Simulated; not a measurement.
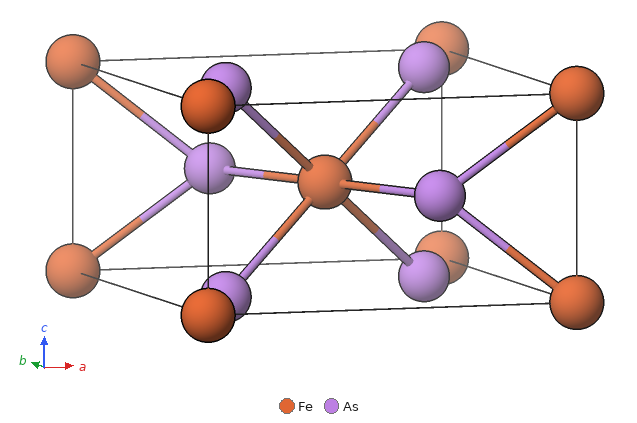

Drawn in the ball-and-stick manner and seen slightly off an axis. The wireframe shows the conventional unit cell. Cell: a = 5.20 Å, b = 5.86 Å, c = 2.82 Å, α = 90.00°, β = 90.00°, γ = 90.00°.

It goes back to a structure as deposited in the Crystallography Open Database. Earlier steps of the study may have refined or changed the cell and positions. A calculation with the program used it as input.

> State composition, symmetry and coordination.

This is FeAs2. It belongs to space group Pnnm (No. 58) and has a primitive orthorhombic lattice. Counting shared atoms by their share gives 2 Fe, 4 As, or 6 atoms. The coordination shell of Fe holds six As in a distorted octahedral arrangement at about 2.3 Å. Each As atom has three Fe and one As (about 2.3 Å to Fe, 2.5 Å to As) around it. Not all metal-metal contacts are counted. The bonds build a three-dimensional framework.

Calculation details: unnamed code, DFT LDA, scalar-relativistic, plane waves, PAW; E_cut = 420 eV, an 8×6×12 k-point grid, Gaussian smearing of 0.01 eV, no spin polarisation (a spin-restricted run, not always the ground state).

> Does it come out as a metal, or with a gap?

A semiconductor at this level, with a gap of 0.21 eV, indirect.

> State the Bader charges by element.

Fe +0.11 e; As -0.06 e.

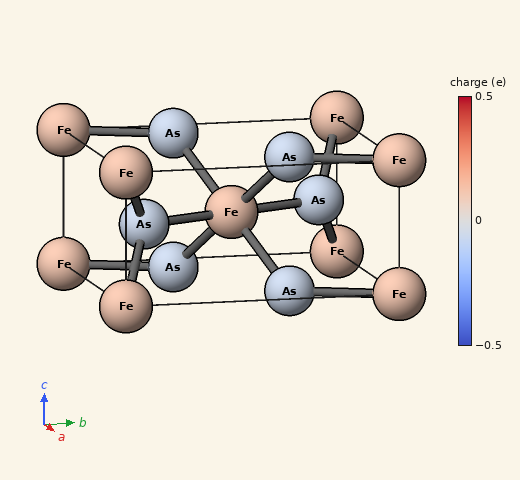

The atoms coloured by those charges. The run's cell of 6 atoms is drawn.

> Does this geometry sit at a stationary point of the energy?

Yes. All forces vanish to within 0.01 eV/Å. The pressure is 0.0 GPa, close to zero.

A run of the LDA single point behind this (6 atoms in its input) took 4 min (wall time) on 2 threads of Intel Xeon at 2.5 GHz (Skylake/Cascade Lake), with a peak memory of 1.2 GiB. Command: `dft run input.yaml --threads 2 --pin off --max-ram 5120MiB --backend cpu --events-out ev --progress --plain --runs-dir out`. The host was shared with other jobs. The program was a development build.
